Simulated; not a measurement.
```yaml
crystal:
  lattice:
    - [6.39193, 0.00000, 0.00000]
    - [0.00000, 4.33377, 0.00000]
    - [0.00000, 0.00000, 7.70219]
  atoms:
    - { symbol: Br, position: [0.00000, 0.00000, 0.00000] }
    - { symbol: Br, position: [0.50000, 0.50000, 0.00000] }
    - { symbol: Br, position: [0.00000, 0.00000, 0.50000] }
    - { symbol: Br, position: [0.50000, 0.50000, 0.50000] }
    - { symbol: Cl, position: [0.00000, 0.67232, 0.25000] }
    - { symbol: Cl, position: [0.50000, 0.17232, 0.25000] }
    - { symbol: Cl, position: [0.00000, 0.32768, 0.75000] }
    - { symbol: Cl, position: [0.50000, 0.82768, 0.75000] }
```

Space group Cmcm; a structure from a database of computed crystals, not necessarily the ambient phase; started from the database structure prototype, which need not be the ambient phase; changed on purpose from its base cell (uniaxial y strain -5.1%).

These are results of DFT, r2SCAN, plane waves, PAW, not measurements.

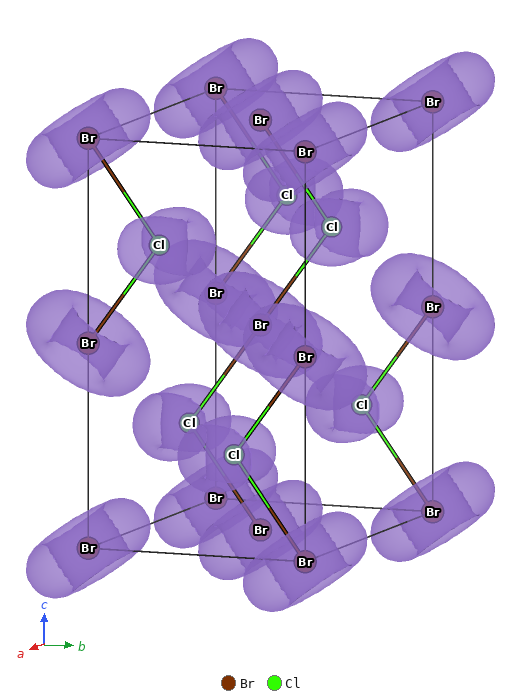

BrCl. Isosurface of the electron localisation function at 0.85 (purple), seen slightly off an axis. Only the valence region is drawn (cores and ρ < 0.01 e/Å³ removed). Sticks mark near contacts.

### Identify the bonds, lone pairs and shells in this picture.

At this value the surface marks out four regions wrapped around Br (the valence shell of each) and four regions wrapped around Cl (the valence shell of each), counted in one cell of 8 atoms. Any copies at cell faces, edges or corners count once. Along the contacts the grid gives the following. Br–Cl (2.39 Å): the ELF peaks at about 0.85 between the atoms: localised, covalent bonding.

### Does the calculation make it a metal, or give it a gap?

It is gapped, with a Kohn–Sham gap of 2.0 eV on the k-point mesh, an upper bound to the gap of this method.

Time and hardware: the r2SCAN single point behind this (4 atoms in its input) took 5.9 s (wall time) on 4 threads of Arm Neoverse V2, with a peak memory of 0.64 GiB. The command was `dft run input.yaml --threads 4 --pin off --max-ram 4608MiB --backend cpu --events-out ev --progress --plain --runs-dir out`. The host was shared, and the program was a development build.
